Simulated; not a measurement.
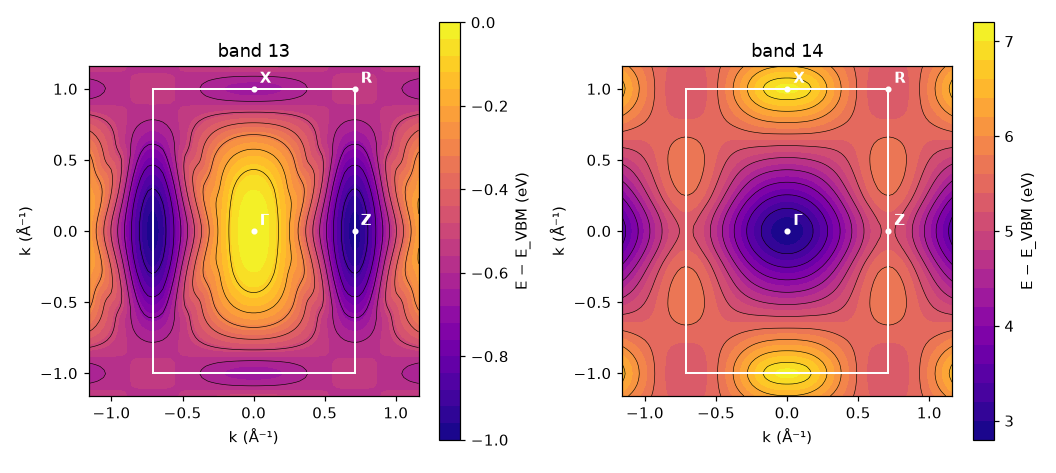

Two bands of AlGaN$_{2}$ (space group P-4m2, No. 115) over the plane through Γ, Z and R: the highest mostly filled and the lowest mostly empty one.

All numbers here come from DFT PBE, scalar-relativistic, plane waves, PAW; levels and slopes on a dense k mesh at the converged density. No spin polarisation. Mesh 26×26×20, interpolated with the band slopes. Cell and positions as given, without relaxation (residual pressure 5 GPa). The cell comes from a database of computed structures, not from a measurement.

**Give both levels and their distance at the named points.**

```
point  lower band (eV)  upper band (eV)  distance (eV)
    Γ             0.00             2.83           2.83
    Z            −0.98             5.25           6.23
    R            −0.55             5.20           5.75
    X            −0.67             7.09           7.76
```

**Where are the band edges of the whole zone?**

The valence band has one maximum at Γ, two bands meeting there, with masses of 0.20 and 9.21 mₑ along x, 0.20 and 9.21 mₑ along y and 1.14 mₑ along z; the conduction band has one minimum at Γ, principal masses 0.23, 0.23 and 0.31 mₑ. The gap is direct, 2.83 eV at this level of theory, which underestimates gaps and can reorder valleys that lie close.

Spin-orbit coupling, left out here, can split bands that meet at an edge and change their masses.

The run behind this (4 atoms in its input) took 81 s (wall time) on one thread of Arm Neoverse V2, with a peak memory of 0.67 GiB. Launch command: `dft run input.yaml --threads 1 --pin off --max-ram 3072MiB --backend cpu --events-out ev --progress --plain --runs-dir out`. The host was shared, so the time is rough. The program was a development build.
